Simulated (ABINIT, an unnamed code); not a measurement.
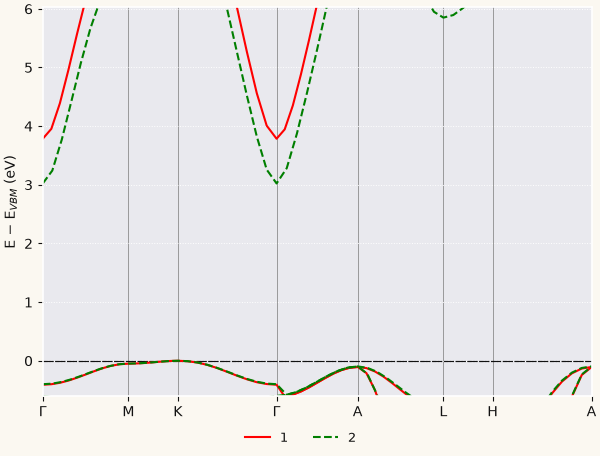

Band structures of MgO, space group P-6m2 (No. 187), 2 atoms in the cell (a = 2.938 Å, c = 2.680 Å (hexagonal axes)), by two methods on the same cell. Each is counted from its own valence-band top.

Question: Which curve is which? The methods: r2SCAN (unnamed-code LAPW), PBE (ABINIT).

Answer: 1 is r2SCAN (unnamed-code LAPW); 2 is PBE (ABINIT). r2SCAN (unnamed-code LAPW) gives a gap of 3.79 eV along the path and PBE (ABINIT) gives a gap of 3.02 eV along the path.

Settings. r2SCAN (unnamed-code LAPW): all-electron LAPW, no spin polarisation, no spin-orbit coupling, 10×10×10 k mesh, Fermi-Dirac smearing of 0.05 eV (unnamed code). PBE (ABINIT): SG15 NC PBE v1.2, no spin polarisation, no spin-orbit coupling, 10×10×10 k mesh, 1143 eV cutoff, Fermi-Dirac smearing of 0.05 eV (ABINIT).

The two runs differ in program as well. The cell is at −5 GPa in r2SCAN (unnamed-code LAPW) and −0 GPa in PBE (ABINIT). LDA, GGA and most meta-GGA functionals understate gaps. The usual form of MgO is rocksalt.

Wall-clock times with 2 atoms in the input: r2SCAN band structure in the unnamed code, 8.8 s on one thread of Intel Xeon 6975P-C (Granite Rapids). Time covers all that its run computed. The hosts were shared, so the times are rough. The unnamed code was a development build.
